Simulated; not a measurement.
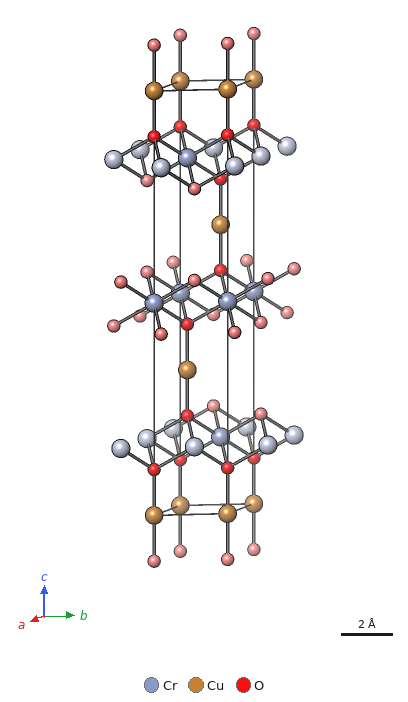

**Figure 1.** The structure (ball-and-stick view of the cell 3 times as large as that of the calculation, set on its symmetry axes, seen slightly off an axis; neighbours outside the cell are drawn fainter). An atom can appear more than once, as a periodic image. Near neighbours in the periodic cell (some may lie outside the picture): Cr has 6 O at 1.99 Å; Cu has 2 O at 1.85 Å; O has 3 Cr at 1.99 Å and 1 Cu at 1.85 Å.

**Single-point calculation of CrCuO2**

System: CrCuO2 (R-3m, 4 atoms in the cell).
Method: DFT PBE+U, scalar-relativistic, plane waves, PAW, Ueff = 1.7 eV on Cr d; Ueff = 4 eV on Cu d, spin-polarised.

The structure derives from an entry of the Crystallography Open Database. It belongs to a series of runs on one base structure; here: coarse mesh, to find the state of the open shells. Figures and captions count atoms from 1; the log counts them from 0 in places.

Input:
```yaml
crystal:
  lattice:
    - [1.4867005117, 0.8583469407, 5.7000019085]
    - [-1.4867005117, 0.8583469407, 5.7000019085]
    - [0.0, -1.7166938813, 5.7000019085]
  atoms:
    - { symbol: Cr, position: [0.5, 0.5, 0.5], spin: 4.0 }
    - { symbol: Cu, position: [0.0, 0.0, 0.0], spin: 1.0 }
    - { symbol: O, position: [0.10792, 0.10792, 0.10792] }
    - { symbol: O, position: [0.89208, 0.89208, 0.89208] }
basis:
  ecutwfc: 420
  ecutrho_ratio: 4
kpoints:
  mp_grid: { grid: [5, 5, 5] }
hamiltonian:
  xc: pbe
  hubbard:
    sites:
      - { species: Cr, l: d, u_eff: 1.7 }
      - { species: Cu, l: d, u_eff: 4.0 }
scf:
  occupations: { method: gaussian, width: 0.05 }
output:
  forces: true
  stress: true
  eigenvalues: true
  populations: true
  hubbard: { sites: [{ species: Cr, l: d }, { species: Cu, l: d }] }
magnetization:
  spin_polarized: true
```

Machine: 4 threads of AMD EPYC (Zen 5), 16 GiB of memory available, shared host.

Launch command:
```bash
dft run input.yaml --threads 4 --pin off --max-ram 9216MiB --backend cpu --events-out ev --progress --plain --runs-dir out
```

The program's output:
```
basis.fft_grid_basis auto: the FFT boxes are laid along the combinations [[1, 0, -1], [0, 1, -1], [0, 0, 1]] of the cell's own vectors, 2.973, 2.973 and 5.953 Å long. The dense box has 20×20×40 points. Along the cell's own vectors, as sized, it would have 40×40×40, 4.00 times as many. Of the 12 symmetry operations that the crystal satisfies within crystal.symmetry.tolerance (time reversal apart; of a slab, those that keep its plane) the dense box along the cell's own vectors carries 12, and the one as laid loses 8 of those. basis.fft_grid_basis: typed keeps the cell's own vectors: state it where this run's energies or levels are differenced outside the engine with another run's, or held beside a run that keeps those vectors.
Cr: projections on atomic orbitals take those of the free atom [Ne] 3s2 3p6 3d5 4s1, of charge +0.00 (hamiltonian.pseudopotentials.projection_atoms); the dataset's partial waves leave at most 7.0e-7 of an orbital's norm unspanned inside its sphere
Cu: projections on atomic orbitals take those of the free atom [Ne] 3s2 3p6 3d10 4s1, of charge +0.00 (hamiltonian.pseudopotentials.projection_atoms); the dataset's partial waves leave at most 2.0e-6 of an orbital's norm unspanned inside its sphere
O: projections on atomic orbitals take those of the free atom [He] 2s2 2p4, of charge +0.00 (hamiltonian.pseudopotentials.projection_atoms); the dataset's partial waves leave at most 1.9e-8 of an orbital's norm unspanned inside its sphere
Engine: dft, x86_64-unknown-linux-gnu
Pseudopotentials: kind: paw
Pseudopotential: Cr, paw, valence charge 14, recommended cutoff 420 eV (normal), Cr.paw
Pseudopotential: Cu, paw, valence charge 19, recommended cutoff 420 eV (normal), Cu.paw
Pseudopotential: O, paw, valence charge 6, recommended cutoff 420 eV (normal), O.paw
Functional definition: PBE
  parameter kappa = 0.804
  parameter beta = 0.06672455060314922
  exchange = pbe_x(kappa = kappa, mu = beta*pi^2/3)
  correlation = pbe_c(beta = beta)
Crystal: 4 atoms, lattice volume = 43.643 Å³
Basis set: ecut = 420 eV, 817 PW (Γ), FFT grids on a1−a3, a2−a3, a3, exchange–correlation on 40×40×80 points (8 copies of the dense FFT grid, shifted against one another)
Bands: 30, of which v1, the nominal top of the filled ones, is band 23 counted from 1 (22 counted from 0)
Symmetry: 12 space group operations
Space group: R-3m (ITA 166), of the structure as read, at distance tolerance 3.5e-5 Å
Magnetic group: BNS 166.97 (UNI 1327), of the structure as read, at distance tolerance 3.5e-5 Å
k-points: 19 of 125
Non-local potential: Cr, projectors of the file, l = 0: 3, l = 1: 2, l = 2: 3, l = 3: 1
Non-local potential: Cu, projectors of the file, l = 0: 3, l = 1: 2, l = 2: 3, l = 3: 1
Non-local potential: O, projectors of the file, l = 0: 2, l = 1: 2, l = 2: 1
PAW form: soft (Blöchl's): semilocal exchange-correlation on the pseudo side does not see the compensation charge
PAW one-centre angular grid: Cr, 590 points (default); XC on 64 Gauss nodes
PAW one-centre angular grid: Cu, 590 points (default); XC on 64 Gauss nodes
PAW one-centre angular grid: O, 110 points (default); XC on 64 Gauss nodes
Initial density: superposition of atomic densities (chi_scale 0.1, normalization cell, long waves kept (reshape's long-wave potential 0.32 eV rms))
Starting moments: Σ|m| = 5 μB on 2 of 4 sites
Initial wavefunctions: pseudopotential atomic-orbital guess
Functional: x = pbe(κ = 0.804, μ = 0.2195149727645171), c = pbe(β = 0.06672455060314922)
SCF iter   1: F=—  HF=-11135.438333 eV  |F-HF|=—  |Δ(HF+E_count)|=         —  Δρ=1.03e-1 (↑9.26e-2 ↓1.03e-1)  dr2=1.66e0  dr2_m=3.43e0  M=3.000 μB ∫|m|=3.430 μB  β_m=0.30  ethr=3.10e-3  ⟨swp⟩=4.8  Hψ=3847  notcnv=0
preconditioner: auto → none  [insulator: Δε(μ)=0.833 eV  Ē_g=12.342 eV  σ=0.050 eV  W_gap=1.00  n_scr=16 (ndim 8)  ℏωp=30.3 eV  f_vac=0.000  D(μ)=0.00/eV (n_scr^D=0)  ε∞_Penn≈7.0]
SCF iter   2: F=—  HF=-11136.069033 eV  |F-HF|=—  |Δ(HF+E_count)|=   6.31e-1  Δρ=7.77e-2 (↑7.77e-2 ↓5.76e-2)  dr2=5.15e-1  dr2_m=1.60e0  M=3.000 μB ∫|m|=3.475 μB  β_m=0.30  ethr=3.10e-3  ⟨swp⟩=2.0  Hψ=1913  notcnv=0  defer=68
SCF iter   3: F=—  HF=-11136.428588 eV  |F-HF|=—  |Δ(HF+E_count)|=   3.60e-1  Δρ=5.30e-2 (↑5.30e-2 ↓4.74e-2)  dr2=1.34e-1  dr2_m=9.32e-1  M=3.000 μB ∫|m|=3.349 μB  β_m=0.30  ethr=1.15e-3  ⟨swp⟩=2.0  Hψ=1928  notcnv=0  defer=68
SCF iter   4: F=—  HF=-11136.728734 eV  |F-HF|=—  |Δ(HF+E_count)|=   3.00e-1  Δρ=3.52e-2 (↑3.52e-2 ↓3.40e-2)  dr2=6.58e-2  dr2_m=4.62e-1  M=3.000 μB ∫|m|=3.321 μB  β_m=0.30  ethr=2.99e-4  ⟨swp⟩=2.3  Hψ=1926  notcnv=0  defer=68
SCF iter   5: F=—  HF=-11136.834859 eV  |F-HF|=—  |Δ(HF+E_count)|=   1.06e-1  Δρ=2.82e-2 (↑2.82e-2 ↓2.35e-2)  dr2=1.02e-2  dr2_m=2.66e-1  M=3.000 μB ∫|m|=3.263 μB  β_m=0.30  ethr=1.46e-4  ⟨swp⟩=2.0  Hψ=1623  notcnv=0  defer=68
SCF iter   6: F=—  HF=-11136.900172 eV  |F-HF|=—  |Δ(HF+E_count)|=   6.53e-2  Δρ=2.08e-2 (↑2.08e-2 ↓1.78e-2)  dr2=3.09e-3  dr2_m=1.49e-1  M=3.000 μB ∫|m|=3.230 μB  β_m=0.30  ethr=2.27e-5  ⟨swp⟩=1.5  Hψ=1508  notcnv=0  defer=68
SCF iter   7: F=—  HF=-11136.936310 eV  |F-HF|=—  |Δ(HF+E_count)|=   3.61e-2  Δρ=1.43e-2 (↑1.43e-2 ↓1.42e-2)  dr2=2.14e-4  dr2_m=8.17e-2  M=3.000 μB ∫|m|=3.208 μB  β_m=0.30  ethr=6.86e-6  ⟨swp⟩=2.1  Hψ=1864  notcnv=0  defer=68
Mixer restart at iter 7: flushing history
spin-set hold released at iteration 7 (site moments contracting): the magnetisation degrees of freedom join the quasi-Newton model from the next iteration; the mixer history was flushed
SCF iter   8: F=—  HF=-11136.956739 eV  |F-HF|=—  |Δ(HF+E_count)|=   2.04e-2  Δρ=1.13e-2 (↑1.13e-2 ↓1.06e-2)  dr2=5.95e-4  dr2_m=4.76e-2  M=3.000 μB ∫|m|=3.187 μB  β_m=0.65  ethr=4.76e-7  ⟨swp⟩=2.0  Hψ=1954  notcnv=0  defer=68
SCF iter   9: F=—  HF=-11137.001237 eV  |F-HF|=—  |Δ(HF+E_count)|=   4.45e-2  Δρ=7.38e-3 (↑7.38e-3 ↓6.81e-3)  dr2=9.20e-2  dr2_m=6.88e-4  M=3.000 μB ∫|m|=3.129 μB  β_m=0.44  ethr=4.76e-7  ⟨swp⟩=3.2  Hψ=2819  notcnv=0  defer=68
SCF iter  10: F=—  HF=-11136.984268 eV  |F-HF|=—  |Δ(HF+E_count)|=   1.70e-2  Δρ=1.49e-3 (↑1.49e-3 ↓1.17e-3)  dr2=3.10e-4  dr2_m=6.29e-4  M=3.000 μB ∫|m|=3.120 μB  β_m=0.65  ethr=4.76e-7  ⟨swp⟩=3.2  Hψ=2914  notcnv=0  defer=68
SCF iter  11: F=—  HF=-11136.984894 eV  |F-HF|=—  |Δ(HF+E_count)|=   6.26e-4  Δρ=1.41e-3 (↑1.41e-3 ↓9.56e-4)  dr2=1.24e-3  dr2_m=1.40e-4  M=3.000 μB ∫|m|=3.113 μB  β_m=0.53  ethr=4.76e-7  ⟨swp⟩=2.1  Hψ=1975  notcnv=0  defer=68
SCF iter  12: F=—  HF=-11136.984680 eV  |F-HF|=—  |Δ(HF+E_count)|=   2.15e-4  Δρ=5.51e-4 (↑3.96e-4 ↓5.51e-4)  dr2=1.33e-4  dr2_m=4.54e-5  M=3.000 μB ∫|m|=3.111 μB  β_m=0.52  ethr=4.76e-7  ⟨swp⟩=2.0  Hψ=1935  notcnv=0  defer=68
SCF iter  13: F=—  HF=-11136.984683 eV  |F-HF|=—  |Δ(HF+E_count)|=   3.45e-6  Δρ=1.29e-4 (↑9.55e-5 ↓1.29e-4)  dr2=5.28e-6  dr2_m=3.29e-6  M=3.000 μB ∫|m|=3.109 μB  β_m=0.66  ethr=2.95e-7  ⟨swp⟩=2.1  Hψ=1423  notcnv=0  defer=68
SCF iter  14: F=—  HF=-11136.984685 eV  |F-HF|=—  |Δ(HF+E_count)|=   1.57e-6  Δρ=4.87e-5 (↑1.64e-5 ↓4.87e-5)  dr2=1.38e-6  dr2_m=2.20e-7  M=3.000 μB ∫|m|=3.108 μB  β_m=0.59  ethr=1.17e-8  ⟨swp⟩=2.1  Hψ=1663  notcnv=0  defer=68
SCF iter  15: F=-11136.984685 eV  HF=-11136.984685 eV  |F-HF|=7.51e-10  |Δ(HF+E_count)|=   2.01e-7  Δρ=5.02e-6 (↑2.87e-6 ↓5.02e-6)  dr2=3.99e-9  dr2_m=5.26e-9  M=3.000 μB ∫|m|=3.108 μB  ethr=2.22e-10  ⟨swp⟩=8.0  Hψ=4741  notcnv=0
SCF 1 converged in 15 iterations: F = -11136.984685 eV  dr2 = 3.99e-9
  greatest PAW one-centre occupation: 1.000 electrons in one spin orbital (limit 2), on the Cu atom at site 1 (counted from 0), in its partial waves of l = 0
```

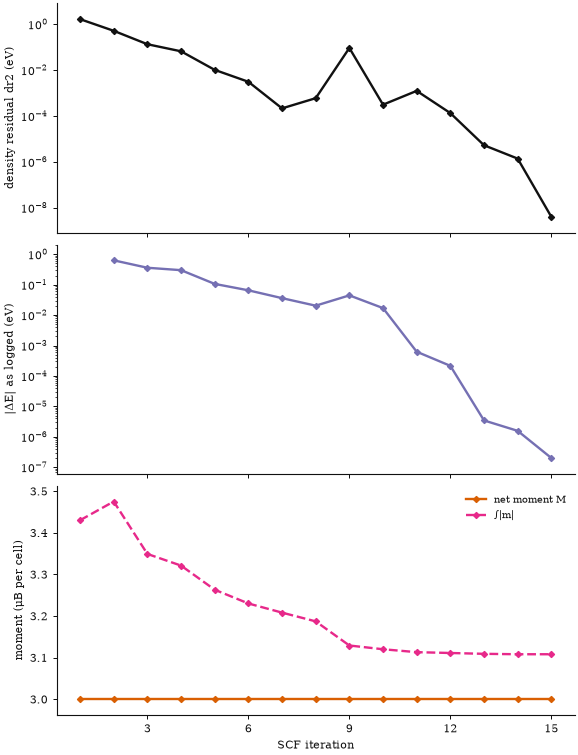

**Figure 2.** Convergence of the self-consistent field: density residual dr2, size of the energy change and magnetic moment against the SCF iteration. The residual falls unevenly and jumps up by a factor of two or more 3 times on the way down. The net moment stays at 3.0 μB per cell.

```
SCF converged after 15 iterations
Magnetization: 3.0000 μB (24.0000 up, 21.0000 down)
Absolute magnetization: 3.1104 μB (∫|ρ↑−ρ↓|, with the PAW one-centre terms)
Spin contamination: 0.0236 ħ² per cell (⟨S²⟩ above its minimum at these occupations)
Per-site moments (μB) at R_I (Å): [(2.442879755233761, 0.8204702174365183), (0.0030636929406476165, 0.7612409548820835), (-0.012210356063909432, 0.7612409548820835), (-0.012210356063909451, 0.7612409548820847)]
Free energy (F): -11136.984685 eV
Harris-Foulkes:  -11136.984685 eV  (|F-HF|=7.51e-10)
Internal energy: -11136.984685 eV  (E = F + TS)
E sigma→0 (E₀):  -11136.984685 eV
Fermi energy:    12.233526 eV
--- Per-component energies (eV) ---
  E_band       = -682.496199
  E_kinetic    = 991.633211
  E_local      = -6913.125309  (includes V_loc(G=0)·N_el)
  E_nonlocal   = 576.311894
  E_hartree    = 2968.444273
  E_xc         = -373.951328
  E_vxc        = -478.214402  (∫ρ·V_xc dr)
  E_hubbard    = 1.427978  (on-site DFT+U / exact-exchange correction)
  E_vhub       = -20.326390  (the Hubbard potential's part of the band-sum identity)
  E_paw        = -3182.322247  (= ΣΔE_a)
  E_vpaw       = -775.668968  (= ΣTr[D̂ρ^β])
  E_aug_tail   = 0.005546  (compensation charges beyond the density's cutoff)
  E_ewald      = -5205.408703
  E_smearing   = -0.000000  (= −TS)
  E_closure    = -0.000000  (closes the sum)
  Σ components = -11136.984685   (vs F -11136.984685, Δ=0.00e0)
--- Forces (eV/Å), atoms counted from 1 ---
  atom   1  Cr    -0.00000000     0.00000000     0.00000000
  atom   2  Cu    -0.00000000     0.00000000     0.00000000
  atom   3  O      0.00000000     0.00000000     0.23858652
  atom   4  O     -0.00000000    -0.00000000    -0.23858652
  max |Σ_I F_I| component: 9.25e-18 eV/Å
--- Stress (GPa, compression-positive) ---
        5.785236       0.000000       0.000000
        0.000000       5.785236       0.000000
        0.000000       0.000000       8.224178
  P = ⅓ Tr σ = 6.5982 GPa (65.982 kbar)
--- Band table (eV; the first three rows and the last of 38) ---
  k-point 0 ↑: bands = ["-99.5279", "-61.4204", "-57.0181", "-56.8855", "-56.8855", "-32.7545", "-32.6970", "-32.6970", "-8.4620", "-6.9006", "3.3489", "5.8705", "5.8705", "7.2627", "7.8545", "8.2149", "8.2149", "8.6367", "8.6367", "9.0495", "9.0495", "9.7710", "9.7710", "10.3031", "13.8182", "14.7597", "14.7597", "18.4401", "20.3313", "24.3958"]
  k-point 1 ↑: bands = ["-99.5273", "-61.4118", "-57.0177", "-56.8899", "-56.8866", "-32.7620", "-32.7429", "-32.7112", "-8.0882", "-6.9355", "3.8886", "5.1547", "6.1561", "6.8189", "7.7755", "7.9889", "8.0322", "8.4600", "8.5101", "8.7509", "8.9446", "10.1820", "10.4838", "10.5055", "13.9541", "14.4283", "14.5987", "19.8417", "21.1314", "23.9037"]
  k-point 2 ↑: bands = ["-99.5268", "-61.4007", "-57.0169", "-56.8968", "-56.8884", "-32.8645", "-32.7340", "-32.7242", "-7.3866", "-7.0435", "4.3528", "4.8281", "5.8563", "6.5956", "6.9506", "7.1851", "7.6385", "8.8109", "9.1485", "9.2230", "9.5486", "10.4152", "10.4470", "10.6912", "14.0125", "14.5203", "14.7341", "18.5550", "21.9646", "23.3579"]
  k-point 18 ↓: bands = ["-99.5267", "-58.3840", "-57.0164", "-56.8897", "-56.8865", "-29.8320", "-29.7726", "-29.7201", "-7.8572", "-7.1175", "5.2372", "5.6358", "6.7869", "6.8977", "7.1498", "7.4904", "7.9509", "8.4480", "8.6213", "9.4224", "9.7424", "13.8181", "14.4410", "14.7111", "15.0801", "15.9280", "16.3491", "19.0806", "22.7815", "24.0921"]
Occupation matrices written to [file]
--- Löwdin populations: 4 sites ---
  site symbol       q [e]    m [muB]
     0     Cr     12.7650     2.9143
     1     Cu     18.4541     0.0408
     2      O      6.8017     0.0003
     3      O      6.8017     0.0003
  spilling = 0.003946 (of n_electrons = 45.000000)
--- Occupation matrices: 2 shells (run DFT+U table (all-electron-ortho-atomic); ε = 3.31e-3) ---
  Cr0 d_3D: site group D3d (-3m)
  Cr0 d_3D up     Tr n = 3.6305  λ = 0.339 0.339 0.983 0.983 0.986  [2× xz 0.32 Eg(1.00) | 3× z2 0.33 Eg(0.67)]
  Cr0 d_3D dn     Tr n = 0.7516  λ = 0.078 0.094 0.094 0.243 0.243  [z2 1.00 A1g(1.00) | 2× x2-y2 0.30 Eg(1.00) | 2× xz 0.30 Eg(1.00)]
  Cu1 d_3D: site group D3d (-3m)
  Cu1 d_3D up     Tr n = 4.8634  λ = 0.886 0.993 0.993 0.996 0.996  [z2 1.00 A1g(1.00) | 4× xz 0.25 Eg(1.00)]
  Cu1 d_3D dn     Tr n = 4.8653  λ = 0.884 0.995 0.995 0.996 0.996  [z2 1.00 A1g(1.00) | 4× xz 0.25 Eg(1.00)]
  Tr n, λ and their labels are of the run-group-symmetrised matrices; stabiliser: 12 of 24 elements of G0×{1,Θ} (closed), max defect 2.6e-15 at τ = 7.0e-4
```

File populations.tsv:
```
# site	symbol	l	j	q_up	q_dn
# orbitals = lowdin
# n_electrons = 45.000000
# spilling = 0.003946
# projection_atom_Cr: [Ne] 3s2 3p6 3d5 4s1
# projection_atom_Cu: [Ne] 3s2 3p6 3d10 4s1
# projection_atom_O: [He] 2s2 2p4
0	Cr	0_3S	-	0.995674	0.995684
0	Cr	0_4S	-	0.216205	0.180807
0	Cr	1_3P	-	2.995709	2.996007
0	Cr	2_3D	-	3.632039	0.752839
1	Cu	0_3S	-	0.998623	0.998587
1	Cu	0_4S	-	0.382776	0.340148
1	Cu	1_3P	-	2.999201	2.999198
1	Cu	2_3D	-	4.866812	4.868718
2	O	0_2S	-	0.874693	0.874123
2	O	1_2P	-	2.526285	2.526593
3	O	0_2S	-	0.874693	0.874123
3	O	1_2P	-	2.526285	2.526593
```

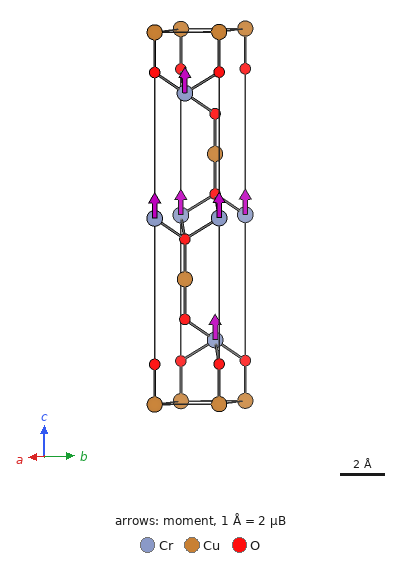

**Figure 3.** Magnetic moments of the sites as pink arrows (ball-and-stick view of the cell 3 times as large as that of the calculation, set on its symmetry axes, seen at an oblique angle); small moments hardly show. The run is collinear, so the axis drawn is arbitrary. Site moments: Cr1 (2.44 μB). They are counted near the atoms and needn't add up to the moment of the cell. Atoms are counted from 1 in the order of the input.

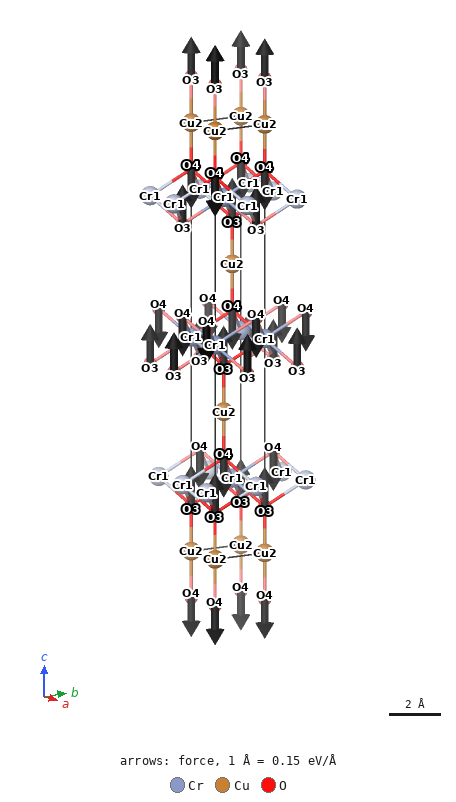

**Figure 4.** Forces on the atoms as black arrows (ball-and-stick view of the cell 3 times as large as that of the calculation, set on its symmetry axes, seen slightly off an axis; neighbours outside the cell are drawn fainter; atoms are numbered from 1 in the order of the input). The largest act on O3, O4 (0.24 eV/Å). The geometry is not a stationary point of this energy.

Results in brief:

- outcome: converged
- space group (tolerance 0.01 Å): R-3m (166)
- electrons treated: 45
- free energy: −11136.9847 eV
- Fermi energy: 12.234 eV
- gap on the k-point mesh: 2.05 eV
- net moment of the cell: 3.00 μB
- integrated absolute moment: 3.11 μB
- pressure: 6.60 GPa
- largest force (length of the vector): 0.239 eV/Å
- wall time: 0.94 s (CPU time 3.1 s)
- peak memory: 0.46 GiB

Notes:

The cell is under a pressure of 6.6 GPa at this level, so it is not at its equilibrium volume.
